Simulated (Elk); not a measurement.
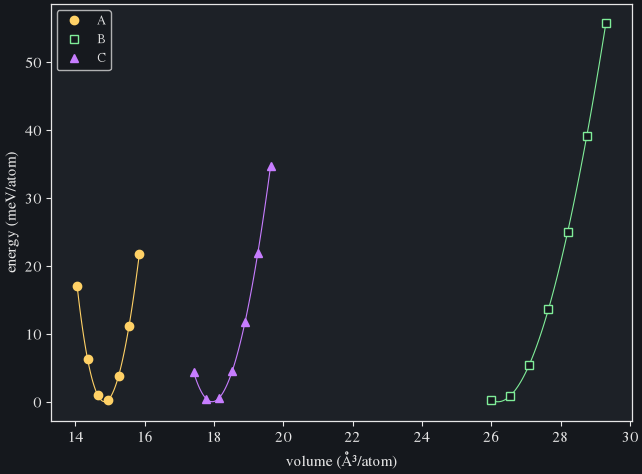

The plot gives the computed energy against volume, with one curve for each element, for Ge, Si and Sn (all in space group I4_1/amd (No. 141)). The labels are replaced by letters.

Calculation (Elk 11.2.3 (patched build)): all-electron LAPW DFT, no spin polarisation; energies at scaled volumes of the given cell, shape and fractions fixed, counted from the fit's minimum, third-order Birch-Murnaghan fit. Level: LDA.

- occupations: Fermi–Dirac
- smearing width: 0.05 eV
- potentials: APW+lo converged

**Which letter stands for which compound?**

A: Si; B: Sn; C: Ge.

Note: the atomic fractions, and in a volume scan the shape, are frozen while scaling, which makes layered, chain and framework solids too stiff.

Cost: 3 timed runs behind this (LDA equation of state; inputs of 2 atoms) took 13 to 17 min of wall time each, on 2 threads of Arm Neoverse V1 or Arm Neoverse V2. The hosts were shared with other jobs, which can slow a run.
